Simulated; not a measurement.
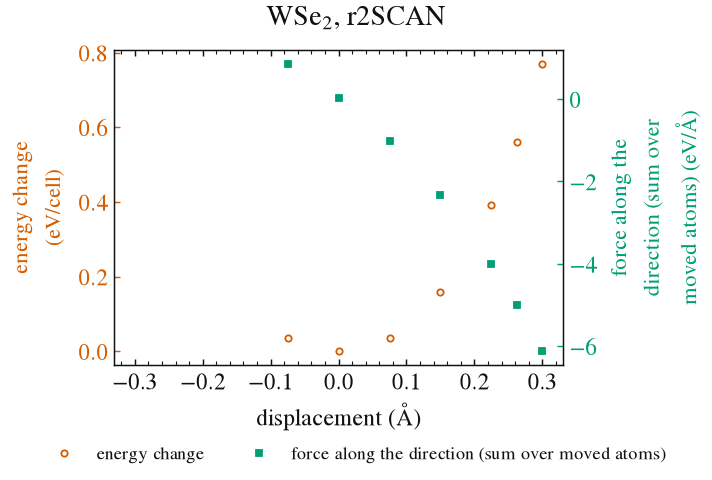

Plotted: energy change and force along the direction (sum over moved atoms) against displacement for WSe₂, space group P-6m2 (No. 187).

Structure:
```yaml
crystal:
  lattice:
    - [3.31794, 0.00000, 0.00000]
    - [-1.65897, 2.87342, 0.00000]
    - [0.00000, 0.00000, 16.65814]
  atoms:
    - { symbol: W, position: [0.00000, 0.00000, 0.00000] }
    - { symbol: Se, position: [0.33333, 0.66667, 0.09979] }
    - { symbol: Se, position: [0.33333, 0.66667, 0.90021] }
```

Computed with an electronic-structure code: one atom of a crystal moved along a line, all else fixed, by plane-wave density functional theory with PAW datasets, free energies less that of the undisturbed cell; scalar-relativistic. Level: r2SCAN, no spin polarisation.

```json
{"setting": "wave cutoff", "value": "500 eV"}
{"setting": "k mesh", "value": "12×12×2"}
{"setting": "occupations", "value": "Gaussian"}
{"setting": "smearing width", "value": "0.05 eV"}
{"setting": "k shift", "value": "(0, 0, 0) (mesh steps)"}
{"setting": "start", "value": "as given"}
{"setting": "moved atom", "value": "2"}
{"setting": "direction", "value": "(0, -0.7553, -0.6554) (Cartesian unit vector)"}
```

The points at displacement −0.3000 Å, −0.2250 Å and −0.1500 Å are left out of the plot. What values does the calculation give there?

```tsv
displacement (Å)	energy change (eV/cell)	force along the direction (sum over moved atoms) (eV/Å)
-0.3000	0.4154	2.34
-0.2250	0.2528	1.97
-0.1500	0.1224	1.48
```

Keep in mind: reference crystal is not relaxed.

Run times: 10 of the runs behind this (r2SCAN single point; inputs of 3 atoms) needed 8.8 to 59 s of wall time each (median 9.7 s), on 1 to 2 threads of AMD EPYC 9R45 (Zen 5) or Intel Xeon at 2.5 GHz (Skylake/Cascade Lake). Launch command of the longest: `dft run input.yaml --threads 1 --pin off --max-ram 2560MiB --backend cpu --events-out ev --progress --plain --runs-dir out`. The hosts were shared, so the times are rough. The program was a development build.
